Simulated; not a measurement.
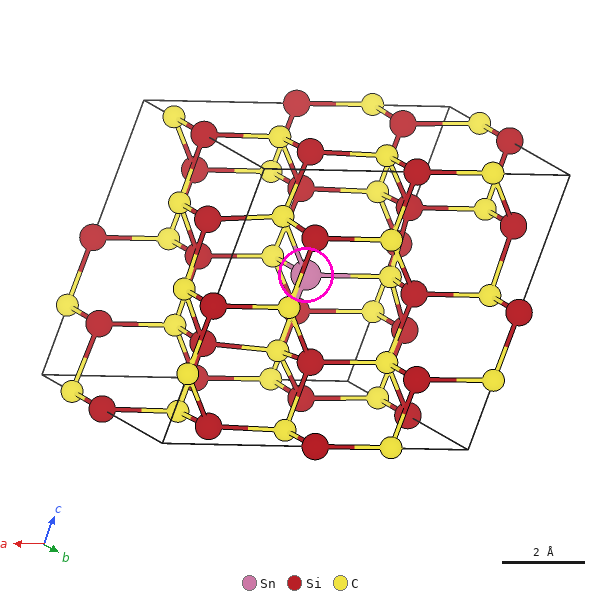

A ball-and-stick rendering, viewed from a general direction. The frame is the supercell; atoms at its boundary are shown with their periodic copies. The host is SiC, in a cell of 32 sites, and the cell is neutral. A ring marks the defect's site.

Q: What kind of defect was put in?

A: Tin on a silicon site (a substitutional impurity). It is bonded to four C in a tetrahedral arrangement at about 2.1 Å.

The atoms were relaxed in the host's cell with the program, DFT PBEsol, scalar-relativistic, plane waves, PAW.

Time and hardware: the PBEsol relaxation behind this (32 atoms in its input) took 8 s of wall time on 8 threads of Arm Neoverse V1, with a peak memory of 0.72 GiB. The machine was shared, and the program was a development build.
